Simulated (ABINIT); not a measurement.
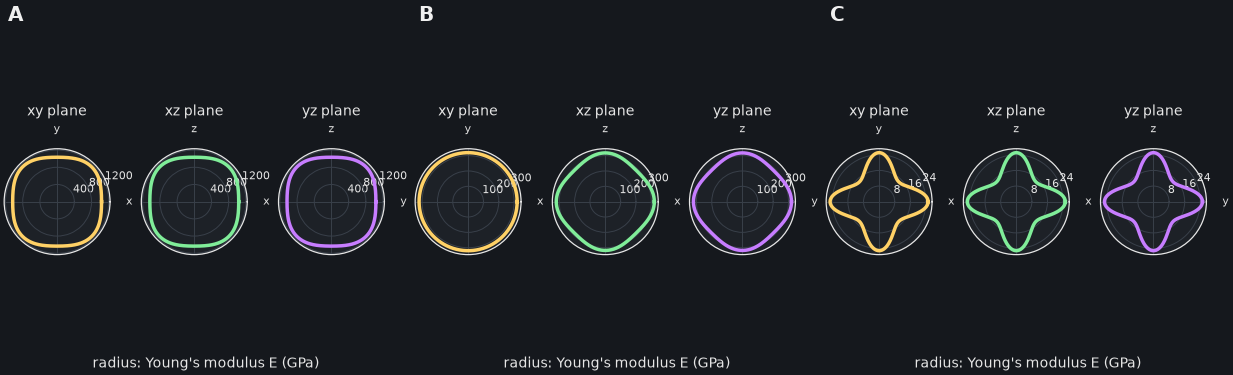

Each panel shows the Young's modulus as a function of direction in the xy, xz and yz planes for one of these solids: AlN, P6_3mc (No. 186), 10.6 Å³/atom; C, Fd-3m (No. 227), 5.7 Å³/atom; CsBr, Pm-3m (No. 221), 42.4 Å³/atom.

Method: plane-wave DFT, no spin polarisation; elastic constants in Voigt order on the axes of the given cell (ABINIT 10.8.3). Level: PBE.

Match the panels to the solids.

A is C (E along x, y, z: 1030, 1030, 1030 GPa); B is AlN (E along x, y, z: 319, 319, 318 GPa); C is CsBr (E along x, y, z: 25.1, 25.1, 25.1 GPa).

Cost: 3 timed runs behind this (PBE elastic-constant; inputs of 2 to 4 atoms) took 4.1 to 24 min of wall time each, on one thread of various AMD EPYC, Arm Neoverse and Intel Xeon processors. The hosts were shared, so the times are rough.
